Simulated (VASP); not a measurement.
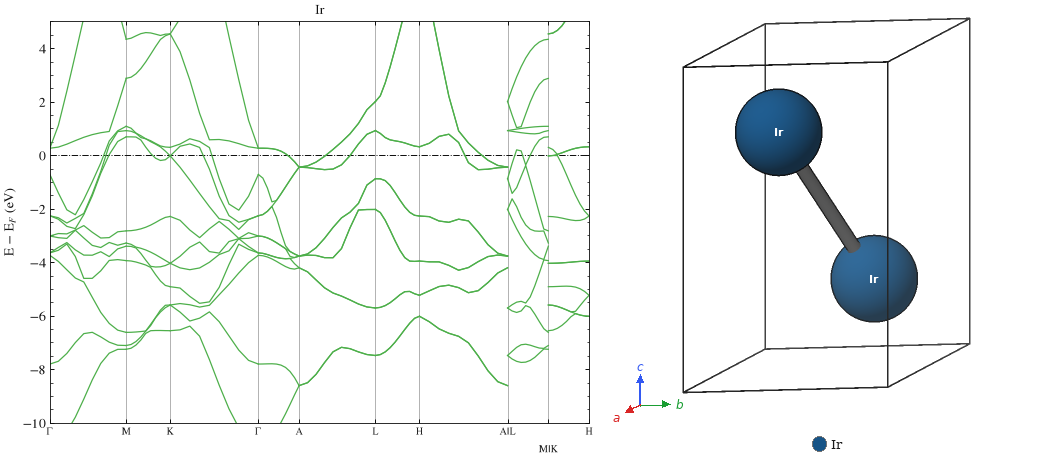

Band structure, beside the structure. Energies are counted from the Fermi level.

System: hcp Ir, space group P6_3/mmc, 2 atoms in the cell.

```
Ir
1.0
     2.75138    0.00000    0.00000
    -1.37569    2.38276    0.00000
     0.00000    0.00000    4.46229
Ir
2
Direct
  0.33333 0.66667 0.25000
  0.66667 0.33333 0.75000
```

Computed with VASP 6.6.1: TPSS, VASP PAW PBE potentials, release 64 (Ir), no spin polarisation, no spin-orbit coupling, 11×11×6 k mesh, 520 eV cutoff, Fermi-Dirac smearing of 0.05 eV.

> Is there a gap at the Fermi level?

A metal: bands cross the Fermi level along this path.

> Which levels at Γ lie nearest to the Fermi level?

At Γ the nearest levels lie 0.72 eV below and 0.26 eV above the Fermi level.

The PAW data sets were made with another functional. Spin-orbit coupling is left out, which matters for Ir. The cell is at −5 GPa in this functional. This isn't the form of Ir at room conditions, which is fcc. Bands are joined in order of energy, so crossings between the computed points show as kinks or gaps.

The TPSS band structure behind this (2 atoms in its input) took 1.9 min on one MPI rank of Intel Xeon Platinum 8488C (Sapphire Rapids). Launch command: `mpirun -np 1 vasp_std > vasp.out`. The host was shared with other jobs.
